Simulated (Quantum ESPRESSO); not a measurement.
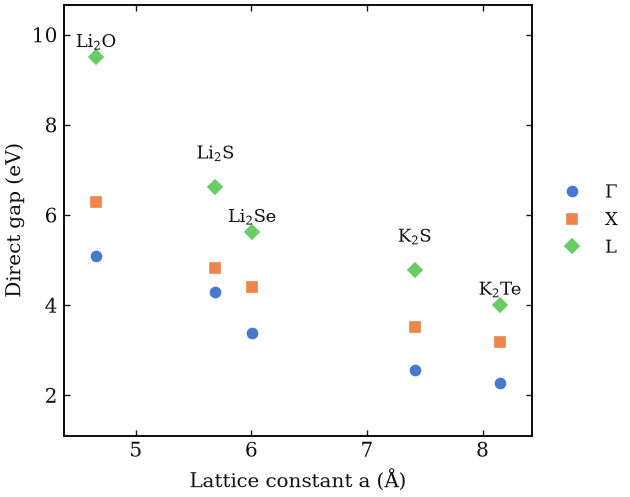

Direct gap at each named k point, for five antifluorite-type crystals against the lattice constant, each in its database cell. All by Quantum ESPRESSO with PBE, without spin-orbit coupling, no moments; potentials: SSSP 1.3 efficiency PBE (Li$_{2}$O, Li$_{2}$S, Li$_{2}$Se and K$_{2}$S); SG15 PBE 1.2 (K$_{2}$Te).

Does the value at Γ follow the lattice constant?

Closely: it falls by about 0.8 eV per Å (correlation −0.97). More than one element changes from compound to compound, so size isn't the only cause. The lowest value is 2.26 eV (K$_{2}$Te) and the highest 5.10 eV (Li$_{2}$O).

| compound | a (Å) | k mesh | Γ (eV) | X (eV) | L (eV) | smallest gap found (eV) |
| --- | --- | --- | --- | --- | --- | --- |
| Li$_{2}$O | 4.654 | 10×10×10 | 5.10 | 6.29 | 9.50 | 4.94 |
| Li$_{2}$S | 5.689 | 8×8×8 | 4.29 | 4.82 | 6.62 | 3.39 |
| Li$_{2}$Se | 6.005 | 8×8×8 | 3.38 | 4.41 | 5.62 | 2.97 |
| K$_{2}$S | 7.414 | 6×6×6 | 2.56 | 3.51 | 4.78 | 2.37 |
| K$_{2}$Te | 8.152 | 4×4×4 | 2.26 | 3.17 | 4.00 | 2.21 |

LDA, GGA and most meta-GGA functionals understate gaps. Spin-orbit coupling is left out, which matters for Te and Se. Li$_{2}$O: the cell comes from a database of computed structures, and whether it is the stable form of this composition wasn't checked. K$_{2}$S: the cell is a database's computed one. The cells aren't all at rest for this functional, so they lie at different pressures. In Li$_{2}$O, Li$_{2}$S, Li$_{2}$Se, K$_{2}$S and K$_{2}$Te the smallest gap is indirect or lies off these points.

Timing: 5 timed runs behind this (PBE single point; inputs of 3 atoms) took 8.6 to 76 s of wall time each (median 19 s), on 1 to 4 threads or MPI ranks of various AMD EPYC and Arm Neoverse processors. Launch command of the longest: `OMP_NUM_THREADS=1 pw.x -in pw.in > pw.out`. The hosts were shared, so the times are rough. Quantum ESPRESSO was version 7.5.
